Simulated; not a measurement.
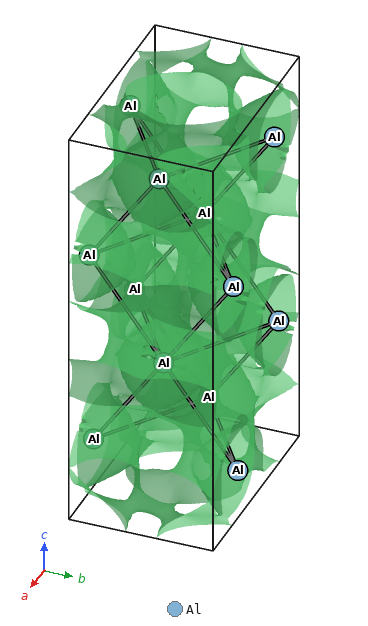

*Al. Isosurface of the electron localisation function at 0.55 (green), seen at an oblique angle. Core shells and regions of very low density are left out. Sticks mark near contacts.*

Space group C2/m; a point of a scan over the structure, not its minimum; a structure from a database of computed crystals, not necessarily the ambient phase; PAW files of the earlier set (soft_1).

The calculation used DFT PBE, scalar-relativistic, plane waves, PAW.

In a PAW calculation such maps are meaningful between the atoms, not at the nuclei.

### What do the ELF domains correspond to?

The ELF exceeds this value in one network that runs through the whole crystal, counted in one cell of 8 atoms. Any copies at cell faces, edges or corners count once. There are no localised bonds or lone pairs at this value. Along the contacts the grid gives the following. Al–Al (2.80 Å): the ELF peaks at about 0.65 between the atoms. Al–Al (2.93 Å): the ELF peaks at about 0.65 between the atoms.

### Does the calculation give a band gap?

It has no gap at the Fermi level at this level of theory.

Timing: the PBE single point behind this (4 atoms in its input) took 43 s of wall time on 2 threads of Arm Neoverse N1, with a peak memory of 0.81 GiB. Command: `dft run input.yaml --threads 2 --pin off --max-ram 4096MiB --backend cpu --events-out ev --progress --plain --runs-dir out`. The host was shared, so the time is rough. The program was a development build.
